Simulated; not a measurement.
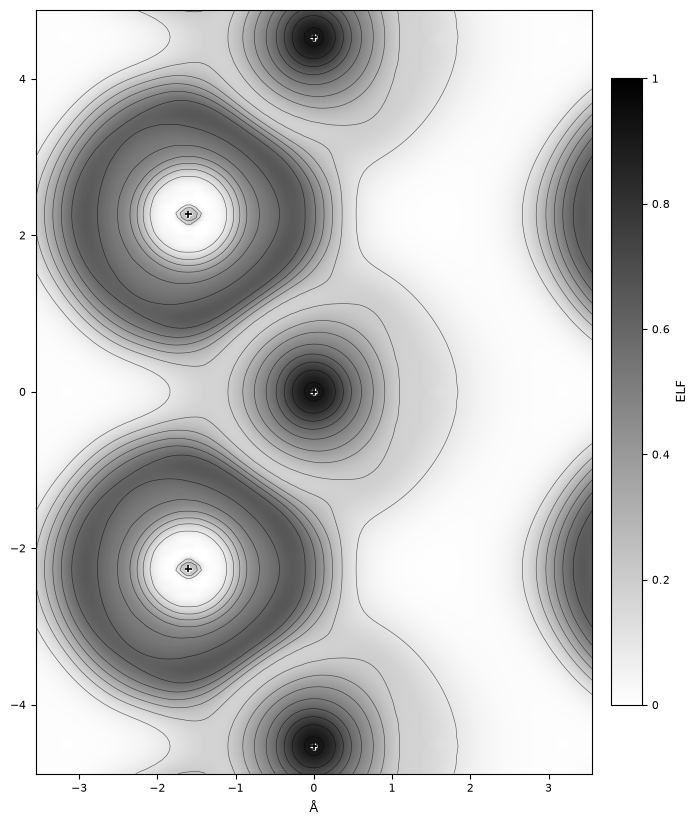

The ELF on a plane through atoms (crosses mark nuclei in the plane).

Theory: DFT LDA, scalar-relativistic, plane waves, PAW.

Candidates:
A. Pd, a = 3.84 Å, b = 3.84 Å, c = 3.84 Å, α = 90.00°, β = 90.00°, γ = 90.00°. Space group Fm-3m; a cell that goes back to a database of computed crystals (as listed there, or changed since), not necessarily the ambient phase.
B. CdTe, a = 6.41 Å, b = 6.41 Å, c = 6.41 Å, α = 90.00°, β = 90.00°, γ = 90.00°. Space group F-43m.
C. InP, a = 5.83 Å, b = 5.83 Å, c = 5.83 Å, α = 90.00°, β = 90.00°, γ = 90.00°. Space group F-43m; a cell that goes back to a database of computed crystals (as listed there, or changed since), not necessarily the ambient phase.

### Which candidate gave the map?

Candidate B: CdTe on the (101) plane of the conventional cell, which holds Cd and Te. Cd–Te (2.78 Å): the ELF is about 0.50 at the midpoint and 0.20 at its lowest between the atoms.

Timing: 3 timed runs behind this (LDA cell relaxation) took 1.4 to 19 s of wall time each, on 1 to 8 threads of various AMD EPYC and Intel Xeon processors. The hosts were shared, so the times are rough. The program was a development build.
